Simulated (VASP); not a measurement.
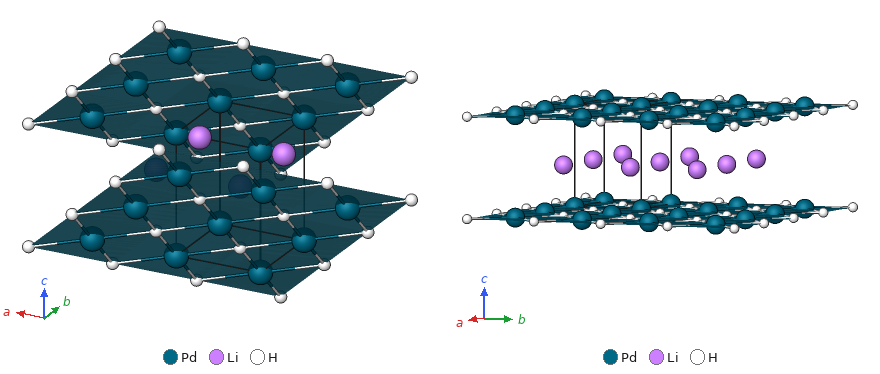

Polyhedra are drawn about Pd (bonds: H–Pd below 2.2 Å); other atoms are plain spheres. Two views of the same piece.

The compound is LiHPd (space group P4/mmm, No. 123), taken as a cell listed in the Materials Project, as set up for an electronic-structure calculation.

**What figure surrounds each Pd atom, and what does it share with the other drawn polyhedra?**

Pd: PdH4 square, sharing corners with four neighbours and edges with four neighbours.

**How do these polyhedra hang together as a whole?**

They form layers of corner- and edge-sharing squares parallel to (001). Their corner atoms also have Li as close neighbours (those links are not drawn).

**How far apart are the centres of linked polyhedra?**

Centre to centre across a shared corner: 3.93 Å; across a shared edge: 2.78 Å.

Cost: the PBE single point behind this (3 atoms in its input) needed 22 s of wall time on one MPI rank of AMD EPYC 9R45 (Zen 5). The command was `mpirun -np 1 vasp_std > vasp.out`. The host was shared, so the time is rough.
